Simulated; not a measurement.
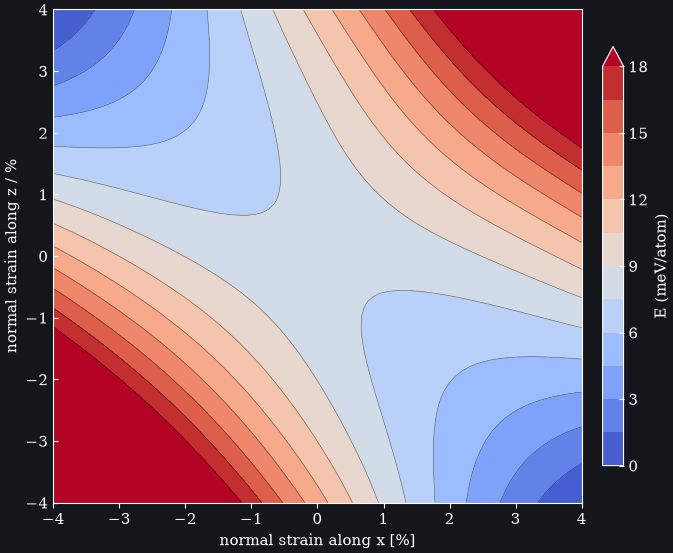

Energy landscape of Zn (Im-3m, No. 229; 1 atom in the cell). The energy is mapped over two homogeneous strains (x, y and z along the cube axes). First axis: normal strain along x. Second axis: normal strain along z. Nothing is relaxed (symmetry fixes all fractional coordinates). Grid: 7 × 7 points; 28 points were computed and 21 follow by symmetry. Points are written as (first, second). Energies: meV/atom, counted from the lowest grid point. These are results of an electronic-structure code, DFT LDA, scalar-relativistic, plane waves, PAW, not measurements. Settings: cutoff 520 eV, k-mesh 20×20×20, gaussian smearing 0.15 eV, no spin polarisation.

The picture shows filled contours, one colour for all values above the top of the scale. Between grid points the surface is interpolated. 

**Summarise what can be read from the map.**

The lowest grid point is at (−4.00 %, 4.00 %). It lies at the edge of the scanned range, so the true minimum may lie outside. The reference structure, at (0.00 %, 0.00 %), is a saddle of this map. The highest grid point, (−4.00 %, −4.00 %), lies 35.3 meV/atom above the lowest. The reference (Im-3m) is not the lowest structure on this map: a distortion lowers the energy (space group Immm at the lowest grid point).

The input of one point:

```yaml
crystal:
  lattice:
    - [-1.4454131396, 1.5056386871, 1.5658642346]
    - [1.4454131396, -1.5056386871, 1.5658642346]
    - [1.4454131396, 1.5056386871, -1.5658642346]
  atoms:
    - { symbol: Zn, position: [0.0, 0.0, 0.0] }
basis:
  ecutwfc: 520.0
kpoints:
  mp_grid: { grid: [20, 20, 20] }
hamiltonian:
  xc: lda
  pseudopotentials: { kind: paw }
scf:
  occupations: { method: gaussian, width: 0.15 }
output:
  forces: true
  stress: true
  eigenvalues: true
```

Each point was launched as `dft run input.yaml --threads 1 --pin off --max-ram 2048MiB --backend cpu --events-out ev --progress --plain --runs-dir out`. The whole map (28 points run) took 8.2 min on 1 thread of Arm Neoverse N1, with other jobs on the host.
